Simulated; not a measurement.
System: NiPt, space group R-3m (No. 166).

The given structure:
```xyz
2
Lattice="1.3536 0.7815 4.2296 -1.3536 0.7815 4.2296 0.0000 -1.5630 4.2296" Properties=species:S:1:pos:R:3 pbc="T T T"
Pt    0.0000    0.0000    6.3445
Ni    0.0000    0.0000    0.0000
```

Computed with an electronic-structure code: plane-wave DFT, collinear spins; energies at scaled volumes of the given cell, shape and fractions fixed, counted from the fit's minimum, third-order Birch-Murnaghan fit. Level: PBEsol, collinear spin.

k mesh 11×11×11; occupations Fermi–Dirac; smearing width 0.05 eV; potentials built-in PAW; wave cutoff 420 eV; density cutoff 1680 eV.

What does the calculation give for the energy and pressure against volume? The volume takes the values 12.62, 12.89, 13.15, 13.42, 13.69, 13.96, 14.23 Å³/atom.

A third-order Birch–Murnaghan fit gives V0 = 13.01 Å³/atom, B0 = 253 GPa and B′ = 5.2. The energy is 10.13 meV/atom at volume 12.62 Å³/atom and 74.42 meV/atom at 14.23 Å³/atom; the lowest computed point is at volume 12.89 Å³/atom (1.01 meV/atom), and no other minimum shows. The pressure falls from 8.45 GPa at volume 12.62 Å³/atom to −17.90 GPa at 14.23 Å³/atom, and changes sign near 13.02 Å³/atom.

| volume (Å³/atom) | energy (meV/atom) | pressure (GPa) |
| --- | --- | --- |
| 12.62 | 10.13 | 8.45 |
| 12.89 | 1.01 | 2.56 |
| 13.15 | 1.17 | −2.64 |
| 13.42 | 9.53 | −7.23 |
| 13.69 | 25.09 | −11.26 |
| 13.96 | 46.98 | −14.79 |
| 14.23 | 74.42 | −17.90 |

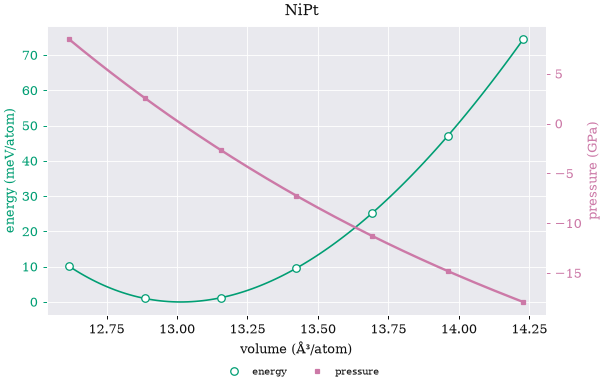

Limits of the calculation: spin-orbit coupling left out, heavy elements; the atomic fractions, and in a volume scan the shape, are frozen while scaling, which makes layered, chain and framework solids too stiff.

Time and hardware: a run of the PBEsol equation of state behind this (2 atoms in its input) took 91 s on one thread of Intel Xeon at 2.3 GHz. The host was shared, and the program was a development build.
